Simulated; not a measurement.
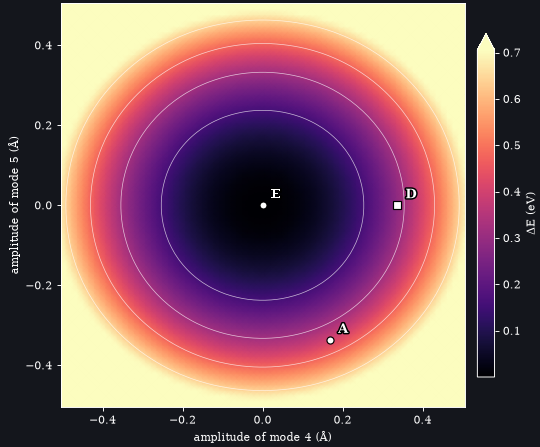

AlGaAs2 (R3m, No. 160; 8 atoms in the cell). The energy is mapped over two normal modes frozen in (zone-centre modes of the 8-atom cell of this scan, which folds in the wave vector (0, 1/2, 1/2) of the primitive cell). Coordinates scanned: (1) amplitude of mode 4 (63 cm⁻¹), largest displacement; (2) amplitude of mode 5 (64 cm⁻¹), largest displacement. Nothing is relaxed (the cell and all other modes fixed). The scan uses a 7 × 7 grid; 16 points were computed and 33 follow by symmetry. Points are written as (first, second). All energies are given in eV per cell relative to the lowest grid point. The band gap closes in part of the range. The calculation used an electronic-structure code, DFT PBE, scalar-relativistic, plane waves, PAW. Settings: cutoff 420 eV, k-mesh 8×4×4 in the order of the run's cell vectors, gaussian smearing 0.05 eV, no spin polarisation.

In the figure: a smooth colour map with a few white contour lines, one colour for all values above the top of the scale, lettered points. Between grid points the surface is interpolated.

Is D the lowest point of the computed grid?

Answer. No. D lies 0.29 eV above the lowest grid point, which is at (0.000 Å, 0.000 Å).

What kind of point is each of A, D, E: minimum, saddle, maximum or slope?

Answer. A: on a slope; D: on a slope; E: minimum. (In these two coordinates alone; a stationary point may lie a little off the grid point.)

Rank the lettered points by energy, lowest first.

Answer. E (0.00 eV), D (0.29 eV), A (0.40 eV).

PAW datasets: the set soft_1.

Cost: the run behind this (8 atoms in its input) needed 21 min of wall time on 2 threads of Arm Neoverse N1. The command was `dft run input.yaml --threads 2 --pin off --max-ram 4096MiB --backend cpu --events-out ev --progress --plain --runs-dir out`. The host was shared, and the program was a development build.
